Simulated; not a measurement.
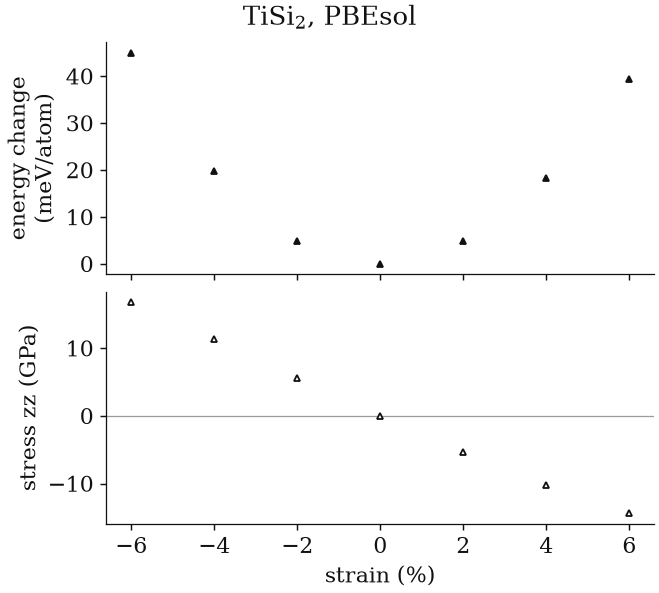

The plot gives the computed energy change and stress zz against strain for TiSi₂, space group Cmcm (No. 63).

Starting cell:
```xyz
12
Lattice="3.5170 0.0000 0.0000 0.0000 13.3482 0.0000 0.0000 0.0000 3.5556" Properties=species:S:1:pos:R:3 pbc="T T T"
Ti    1.7585    8.0421    2.6667
Ti    0.0000   11.9803    0.8889
Ti    0.0000    1.3680    2.6667
Ti    1.7585    5.3062    0.8889
Si    1.7585   12.5475    2.6667
Si    0.0000    7.4748    0.8889
Si    0.0000   10.0149    2.6667
Si    1.7585   10.0074    0.8889
Si    0.0000    5.8734    2.6667
Si    1.7585    0.8007    0.8889
Si    1.7585    3.3408    2.6667
Si    0.0000    3.3333    0.8889
```

Calculation: energy, stress and cell of a relaxed crystal along a series of strains, atoms and what the cell freedom names relaxed within the symmetry; stress is positive in compression; plane waves with PAW datasets, Γ-centred k mesh; energies extrapolated to zero smearing. Level: PBEsol, no spin polarisation.

wave cutoff 420 eV; k mesh 10×4×10; occupations Gaussian; smearing width 0.1 eV; strain kind uniaxial along c; cell freedom lengths a and b free, angles held.

> Is the given structure stable along this path?

Yes: the energy rises on both sides of the starting structure, which is therefore a minimum along this path.

> What does the stress zz do across the range?

It falls from 16.80 GPa at strain −6 % to −14.40 GPa at 6 %, and changes sign near 0 %.

> Is there a gap?

No, the levels on the k mesh show a metal at every point.

Wall times with 12 atoms in the input: PBEsol single point, 38 s; PBEsol cell relaxation (6 runs), 2.7 to 3.7 min each. They ran on one thread of Intel Xeon 6975P-C (Granite Rapids). Launch command: `dft run input.yaml --threads 1 --pin off --max-ram 2560MiB --backend cpu --events-out ev --progress --plain --runs-dir out`. Each time covers all that its run computed. The hosts were shared, and the program was a development build.
